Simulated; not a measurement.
**ZnIn2S4: one candidate structure**

Aim: relax ZnIn2S4 from this start, structure reported for this formula (P6_3mc, No. 186), and see where it ends.

Method: DFT PBE, scalar-relativistic, plane waves, PAW.

## Step 1: The structure to begin with

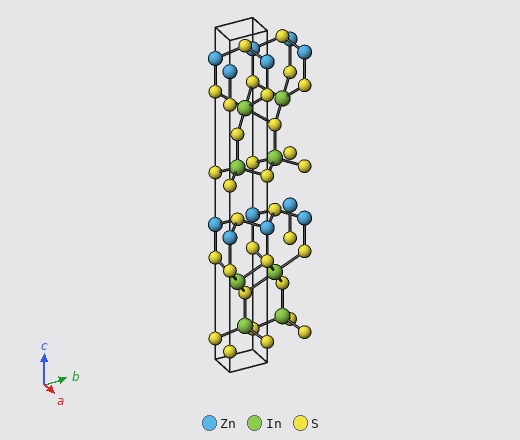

Start, viewed slightly off an axis; zinc blue, indium green, sulfur yellow. 1×2×1 cells are drawn. Atoms on the faces are drawn again on the opposite ones.

Structure file:

```cif
data_structure
_symmetry_space_group_name_H-M 'P 1'
_symmetry_Int_Tables_number 1
_cell_length_a 3.8500
_cell_length_b 3.8500
_cell_length_c 24.6800
_cell_angle_alpha 90.000
_cell_angle_beta 90.000
_cell_angle_gamma 120.000
_cell_volume 316.81
loop_
_atom_site_label
_atom_site_type_symbol
_atom_site_fract_x
_atom_site_fract_y
_atom_site_fract_z
_atom_site_occupancy
Zn1 Zn 0.00000 0.00000 0.40600 1
Zn2 Zn 0.00000 0.00000 0.90600 1
In1 In 0.33333 0.66667 0.09400 1
In2 In 0.66667 0.33333 0.59400 1
In3 In 0.66667 0.33333 0.25000 1
In4 In 0.33333 0.66667 0.75000 1
S1 S 0.66667 0.33333 0.43800 1
S2 S 0.33333 0.66667 0.93800 1
S3 S 0.00000 0.00000 0.06250 1
S4 S 0.00000 0.00000 0.56250 1
S5 S 0.33333 0.66667 0.19400 1
S6 S 0.66667 0.33333 0.69400 1
S7 S 0.00000 0.00000 0.30600 1
S8 S 0.00000 0.00000 0.80600 1
```

## Step 2: A first look at the start

Contents of input.yaml:

```yaml
crystal:
  lattice:
    - [3.8500009506, 0.0, 0.0]
    - [-1.9250004753, 3.3341986279, 0.0]
    - [0.0, 0.0, 24.68]
  atoms:
    - { symbol: Zn, position: [0.0, 0.0, 0.406] }
    - { symbol: Zn, position: [0.0, 0.0, 0.906] }
    - { symbol: In, position: [0.3333333333, 0.6666666667, 0.094] }
    - { symbol: In, position: [0.6666666667, 0.3333333333, 0.594] }
    - { symbol: In, position: [0.6666666667, 0.3333333333, 0.25] }
    - { symbol: In, position: [0.3333333333, 0.6666666667, 0.75] }
    - { symbol: S, position: [0.6666666667, 0.3333333333, 0.438] }
    - { symbol: S, position: [0.3333333333, 0.6666666667, 0.938] }
    - { symbol: S, position: [0.0, 0.0, 0.0625] }
    - { symbol: S, position: [0.0, 0.0, 0.5625] }
    - { symbol: S, position: [0.3333333333, 0.6666666667, 0.194] }
    - { symbol: S, position: [0.6666666667, 0.3333333333, 0.694] }
    - { symbol: S, position: [0.0, 0.0, 0.306] }
    - { symbol: S, position: [0.0, 0.0, 0.806] }
basis:
  ecutwfc: 420
kpoints:
  mp_grid: { grid: [6, 6, 1] }
hamiltonian:
  xc: pbe
scf:
  occupations: { method: gaussian, width: 0.1 }
  lower_state_search: "off"
output:
  forces: true
  stress: true
  eigenvalues: true
```

The run is started by

```sh
$ dft run input.yaml --threads 1 --pin off --max-ram 2560MiB --backend cpu --events-out ev --progress --plain --runs-dir out
```

The log of the run:

```text
Warning: RAYON_NUM_THREADS=1 ignored (pool sized by the plan → 1); use --threads N
Engine: dft, aarch64-unknown-linux-gnu
Pseudopotentials: kind: paw
Pseudopotential: Zn, paw, valence charge 12, recommended cutoff 420 eV (normal), Zn.paw
Pseudopotential: In, paw, valence charge 13, recommended cutoff 420 eV (normal), In.paw
Pseudopotential: S, paw, valence charge 6, recommended cutoff 420 eV (normal), S.paw
Functional definition: PBE
  parameter kappa = 0.804
  parameter beta = 0.06672455060314922
  exchange = pbe_x(kappa = kappa, mu = beta*pi^2/3)
  correlation = pbe_c(beta = beta)
Crystal: 14 atoms, lattice volume = 316.809 Å³
Basis set: ecut = 420 eV, 6191 PW (Γ), exchange–correlation on 54×54×360 points (8 copies of the dense FFT grid, shifted against one another)
Bands: 76, of which v1, the nominal top of the filled ones, is band 62 counted from 1 (61 counted from 0)
Symmetry: 12 space group operations
Space group: P63mc (ITA 186), of the structure as read, at distance tolerance 6.8e-5 Å
k-points: 7 of 36
Non-local potential: Zn, projectors of the file, l = 0: 2, l = 1: 2, l = 2: 3, l = 3: 1
Non-local potential: In, projectors of the file, l = 0: 2, l = 1: 2, l = 2: 2, l = 3: 2
Non-local potential: S, projectors of the file, l = 0: 2, l = 1: 2, l = 2: 2
PAW form: soft (Blöchl's): semilocal exchange-correlation on the pseudo side does not see the compensation charge
PAW one-centre angular grid: Zn, 590 points (default); XC on 64 Gauss nodes
PAW one-centre angular grid: In, 590 points (default); XC on 64 Gauss nodes
PAW one-centre angular grid: S, 110 points (default); XC on 64 Gauss nodes
Initial density: superposition of atomic densities (neutral atoms: chi_scale 0, normalization atom), corrected by the library's trained network
Initial wavefunctions: pseudopotential atomic-orbital guess
Functional: x = pbe(κ = 0.804, μ = 0.2195149727645171), c = pbe(β = 0.06672455060314922)
SCF iter   1: F=—  HF=-36252.968792 eV  |F-HF|=—  |Δ(HF+E_count)|=         —  Δρ=2.02e-3  dr2=9.78e-2  ethr=1.77e-3  ⟨swp⟩=6.7  Hψ=2185  notcnv=0  defer=3
preconditioner: auto → LDOS  [insulator: Δε(μ)=0.370 eV  Ē_g=12.447 eV  σ=0.100 eV  W_gap=0.75  n_scr=84 (ndim 8)  ℏωp=23.2 eV  f_vac=0.033  D(μ)=1.02/eV (n_scr^D=4)  ε∞_Penn≈4.5  β→1.0]
SCF iter   2: F=—  HF=-36253.027076 eV  |F-HF|=—  |Δ(HF+E_count)|=   5.83e-2  Δρ=4.07e-3  dr2=5.27e-1  ethr=7.89e-5  ⟨swp⟩=2.3  Hψ=1014  notcnv=0  defer=55
SCF iter   3: F=—  HF=-36252.959159 eV  |F-HF|=—  |Δ(HF+E_count)|=   6.79e-2  Δρ=1.87e-3  dr2=8.10e-2  ethr=7.89e-5  ⟨swp⟩=2.3  Hψ=1011  notcnv=0  defer=9
SCF iter   4: F=—  HF=-36252.946255 eV  |F-HF|=—  |Δ(HF+E_count)|=   1.29e-2  Δρ=3.52e-4  dr2=2.89e-3  ethr=6.54e-5  ⟨swp⟩=2.0  Hψ=592  notcnv=0  defer=2
automatic band count: iteration 4 solves 72 bands in place of 76: the levels show a gap, and the empty bands left out lie too high to hold charge; the band table lists the bands solved (type scf.n_extra_bands for more)
SCF iter   5: F=—  HF=-36252.945928 eV  |F-HF|=—  |Δ(HF+E_count)|=   3.27e-4  Δρ=1.25e-4  dr2=3.86e-4  ethr=2.33e-6  ⟨swp⟩=4.0  Hψ=1014  notcnv=0  defer=48
automatic band count: iteration 5 solves 76 bands in place of 72: the levels no longer show a gap clear of their residuals, so the SCF keeps every band
SCF iter   6: F=—  HF=-36252.945887 eV  |F-HF|=—  |Δ(HF+E_count)|=   4.14e-5  Δρ=5.80e-5  dr2=2.95e-5  ethr=3.11e-7  ⟨swp⟩=2.0  Hψ=684  notcnv=0  defer=47
SCF iter   7: F=—  HF=-36252.945890 eV  |F-HF|=—  |Δ(HF+E_count)|=   3.57e-6  Δρ=1.74e-5  dr2=2.64e-6  ethr=2.38e-8  ⟨swp⟩=2.0  Hψ=680  notcnv=0  defer=47
SCF iter   8: F=—  HF=-36252.945890 eV  |F-HF|=—  |Δ(HF+E_count)|=   8.33e-8  Δρ=4.47e-6  dr2=2.15e-7  ethr=2.13e-9  ⟨swp⟩=2.0  Hψ=581  notcnv=0  defer=47
SCF iter   9: F=-36252.945890 eV  HF=-36252.945890 eV  |F-HF|=7.86e-10  |Δ(HF+E_count)|=   2.08e-8  Δρ=1.30e-6  dr2=7.56e-9  ethr=8.06e-11  ⟨swp⟩=12.6  Hψ=2857  notcnv=0
SCF 1 converged in 9 iterations: F = -36252.945890 eV  dr2 = 7.56e-9
SCF converged after 9 iterations
Free energy (F): -36252.945890 eV
Harris-Foulkes:  -36252.945890 eV  (|F-HF|=7.86e-10)
Internal energy: -36252.938870 eV  (E = F + TS)
E sigma→0 (E₀):  -36252.942380 eV
Entropy (-TS):   -0.007021 eV (-0.501 meV/atom)
Fermi energy:    7.265305 eV
--- Per-component energies (eV) ---
  E_band       = -236.373466
  E_kinetic    = 2098.135246
  E_local      = -10601.198052  (includes V_loc(G=0)·N_el)
  E_nonlocal   = 2933.827074
  E_hartree    = 4299.036954
  E_xc         = -1911.295040
  E_vxc        = -1199.796399  (∫ρ·V_xc dr)
  E_paw        = -25090.355309  (= ΣΔE_a)
  E_vpaw       = -2065.415428  (= ΣTr[D̂ρ^β])
  E_aug_tail   = -0.000594  (compensation charges beyond the density's cutoff)
  E_ewald      = -7981.089149
  E_smearing   = -0.007021  (= −TS)
  E_closure    = -0.000000  (closes the sum)
  Σ components = -36252.945890   (vs F -36252.945890, Δ=0.00e0)
--- Forces (eV/Å), atoms counted from 1 ---
  atom   1  Zn    -0.00000000     0.00000000     0.54899771
  atom   2  Zn     0.00000000    -0.00000000     0.54899771
  atom   3  In     0.00000000     0.00000000     1.18590940
  atom   4  In     0.00000000    -0.00000000     1.18590940
  atom   5  In    -0.00000000     0.00000000     1.18243603
  atom   6  In     0.00000000     0.00000000     1.18243603
  atom   7  S      0.00000000    -0.00000000    -0.35582841
  atom   8  S      0.00000000     0.00000000    -0.35582841
  atom   9  S      0.00000000    -0.00000000    -1.80376702
  atom  10  S      0.00000000     0.00000000    -1.80376702
  atom  11  S      0.00000000    -0.00000000    -0.46024173
  atom  12  S     -0.00000000     0.00000000    -0.46024173
  atom  13  S      0.00000000     0.00000000    -0.29750709
  atom  14  S      0.00000000    -0.00000000    -0.29750709
  max |Σ_I F_I| component: 2.22e-6 eV/Å
--- Stress (GPa, compression-positive) ---
        6.465622       0.000000      -0.000000
       -0.000000       6.465622      -0.000000
       -0.000000      -0.000000       2.837512
  P = ⅓ Tr σ = 5.2563 GPa (52.563 kbar)
--- Band table (eV; the first three rows and the last of 7) ---
  k-point 0: bands = ["-9.5130", "-9.5130", "-9.1414", "-9.1414", "-9.1414", "-9.1414", "-8.8157", "-8.8157", "-8.8157", "-8.8157", "-8.1351", "-8.1339", "-7.9430", "-7.9430", "-7.9430", "-7.9430", "-7.8834", "-7.8832", "-7.7858", "-7.7858", "-7.7858", "-7.7858", "-6.9996", "-6.9933", "-5.8209", "-5.8044", "-4.7054", "-4.6902", "0.1660", "0.1729", "1.1524", "1.1524", "1.1524", "1.1524", "1.2174", "1.3618", "1.4941", "1.4941", "1.4941", "1.4941", "2.2841", "2.7127", "3.6340", "3.6340", "3.6342", "3.6342", "3.7787", "4.3846", "4.7227", "4.7227", "4.7235", "4.7235", "5.5258", "5.6088", "5.6088", "5.6097", "5.6097", "6.2678", "6.7945", "7.2331", "7.2331", "7.2333", "7.2333", "7.3024", "8.4720", "8.4843", "9.6735", "9.7055", "10.3880", "10.4897", "10.7136", "10.7136", "10.7168", "10.7168", "11.7123", "11.7394"]
  k-point 1: bands = ["-9.5891", "-9.5891", "-9.1084", "-9.1084", "-9.1049", "-9.1049", "-8.8374", "-8.8374", "-8.8151", "-8.8151", "-8.1174", "-8.1172", "-7.9213", "-7.9213", "-7.8829", "-7.8826", "-7.8114", "-7.8114", "-7.7817", "-7.7817", "-7.7170", "-7.7156", "-6.8089", "-6.8027", "-5.5645", "-5.5496", "-4.5594", "-4.5462", "0.2108", "0.2199", "1.1606", "1.1642", "1.1905", "1.1905", "1.2403", "1.3441", "1.4679", "1.4705", "1.4991", "1.4991", "2.1038", "2.1713", "2.4440", "2.6655", "3.2446", "3.2453", "3.5555", "3.7616", "3.9625", "4.2543", "4.3553", "4.3577", "4.6959", "4.7822", "5.5745", "5.5782", "5.9221", "5.9779", "6.2425", "6.4043", "6.9261", "6.9283", "7.9139", "8.0563", "8.9124", "9.0134", "9.9343", "9.9689", "10.6757", "10.6986", "11.1304", "11.1870", "11.3588", "11.3675", "11.4106", "11.5647"]
  k-point 2: bands = ["-9.7159", "-9.7159", "-9.0543", "-9.0543", "-9.0362", "-9.0362", "-8.8704", "-8.8704", "-8.8073", "-8.8073", "-8.2997", "-8.2997", "-7.8940", "-7.8940", "-7.8466", "-7.8465", "-7.7788", "-7.7788", "-7.7561", "-7.7561", "-6.9991", "-6.9975", "-6.3303", "-6.3260", "-5.1087", "-5.1016", "-4.2436", "-4.2391", "-0.4261", "-0.4178", "0.6645", "0.6776", "1.2369", "1.2435", "1.2566", "1.2567", "1.3484", "1.3850", "1.4568", "1.4982", "1.5270", "1.5271", "1.9173", "2.0489", "2.5971", "2.5983", "2.8637", "2.9556", "3.4155", "3.4453", "3.7661", "3.7701", "4.0321", "4.1825", "4.7801", "4.8879", "5.4340", "5.4449", "6.2607", "6.3071", "6.3996", "6.4097", "8.0199", "8.1166", "8.5724", "8.6188", "9.3181", "9.5117", "11.0025", "11.1607", "11.3956", "11.5808", "12.0740", "12.1165", "12.1328", "12.1652"]
  k-point 6: bands = ["-9.7664", "-9.7664", "-9.0301", "-9.0301", "-9.0170", "-9.0170", "-8.8484", "-8.8484", "-8.8448", "-8.8448", "-8.2229", "-8.2229", "-8.1484", "-8.1484", "-7.7937", "-7.7937", "-7.7902", "-7.7902", "-7.7595", "-7.7595", "-6.1109", "-6.1109", "-5.7403", "-5.7403", "-4.9662", "-4.9661", "-3.9963", "-3.9963", "-1.0215", "-1.0215", "0.1863", "0.1863", "0.9000", "0.9000", "1.2450", "1.2495", "1.2495", "1.2511", "1.4329", "1.4329", "1.5043", "1.5043", "1.8031", "1.8031", "2.1026", "2.1159", "2.1159", "2.1592", "2.8310", "3.1944", "3.2292", "3.2292", "3.4597", "3.9168", "4.1671", "4.1671", "4.9168", "4.9168", "5.0294", "5.2203", "6.2979", "6.2979", "8.8983", "8.8983", "9.3956", "9.3956", "10.6657", "10.6657", "10.8581", "11.2022", "11.6588", "11.6588", "12.2117", "12.5077", "12.5077", "12.7325"]
```

Run time: 18 s. Hardware: 1 thread of Arm Neoverse V2, shared host; peak memory 0.55 GiB.

The probe gives pressure 5.3 GPa, largest force 1.80 eV/Å, gap on this mesh none (metal). With stress or forces this large, a rough relaxation on a coarse mesh goes ahead of the careful one.

[end of part 1 of 3]
